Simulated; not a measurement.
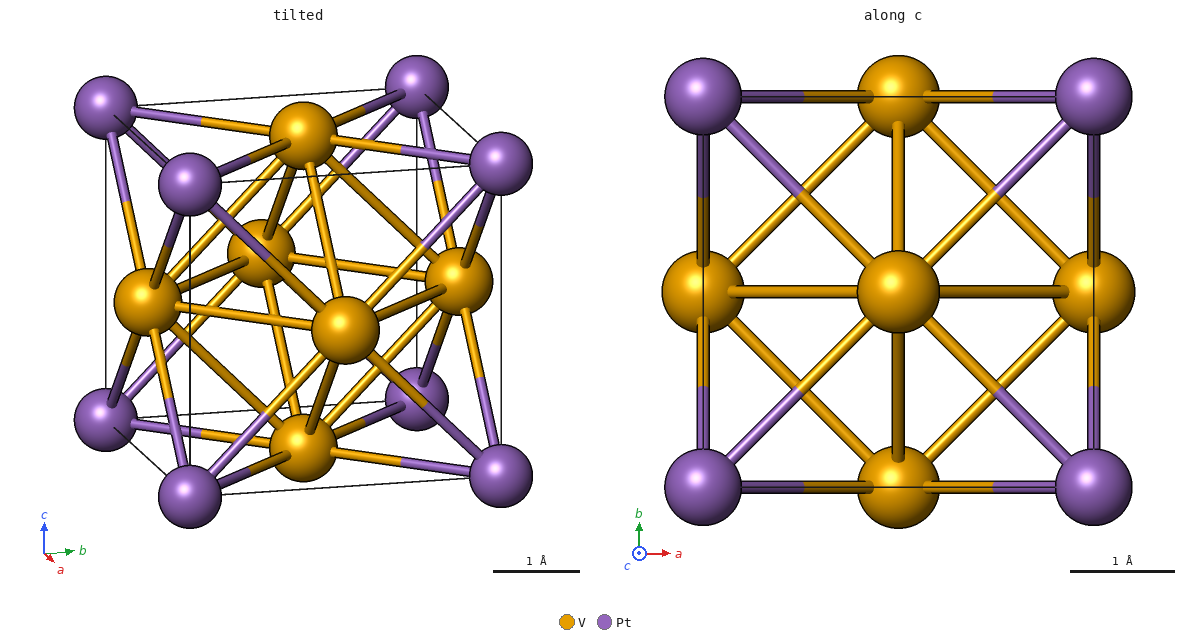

A ball-and-stick rendering, viewed slightly off an axis and along the c axis. The wireframe shows the conventional unit cell. Cell: a = 3.78 Å, b = 3.78 Å, c = 3.78 Å, α = 90.00°, β = 90.00°, γ = 90.00°.

The model was built from a structure as deposited in the Crystallography Open Database. Earlier steps of the study, as a rule a relaxation of our own, may have changed the cell and positions, so they can lie some per cent off the listed ones. A calculation with the program used it as input.

Q: Describe the crystal.

A: The solid is V3Pt. Space group: Pm-3m (No. 221). Lattice: primitive cubic. Prototype: Cu₃Au (L1₂) type. One cell contains 3 V, 1 Pt, 4 atoms in all. The neighbours of V are eight V and four Pt in a cuboctahedral arrangement (about 2.7 Å to V, 2.7 Å to Pt). Each Pt atom is coordinated by twelve V in a cuboctahedral arrangement at about 2.7 Å. The bonds build a three-dimensional framework.

Theory: DFT PBEsol, scalar-relativistic, plane waves, PAW. Numerical settings: 420 eV cutoff, 12×12×12 k-mesh, Gaussian smearing of 0.1 eV, no spin polarisation.

Q: Metal or not?

A: No gap: in this calculation bands cross the Fermi level.

Q: Give the Bader charge of each element.

A: V +0.64 e; Pt -1.93 e.

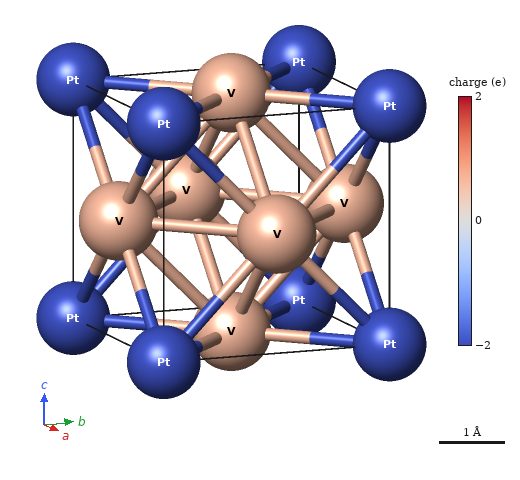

The atoms coloured by those charges. The run's cell of 4 atoms is drawn.

Q: Has the structure come to rest?

A: Yes. All forces vanish to within 0.01 eV/Å. The pressure is 0.0 GPa, close to zero.

Cost: a run of the PBEsol single point behind this (4 atoms in its input) needed 53 s of wall time on one thread of Arm Neoverse V1, with a peak memory of 0.51 GiB. Command: `dft run input.yaml --threads 1 --pin off --max-ram 2560MiB --backend cpu --events-out ev --progress --plain --runs-dir out`. The host was shared, so the time is rough. The program was a development build.
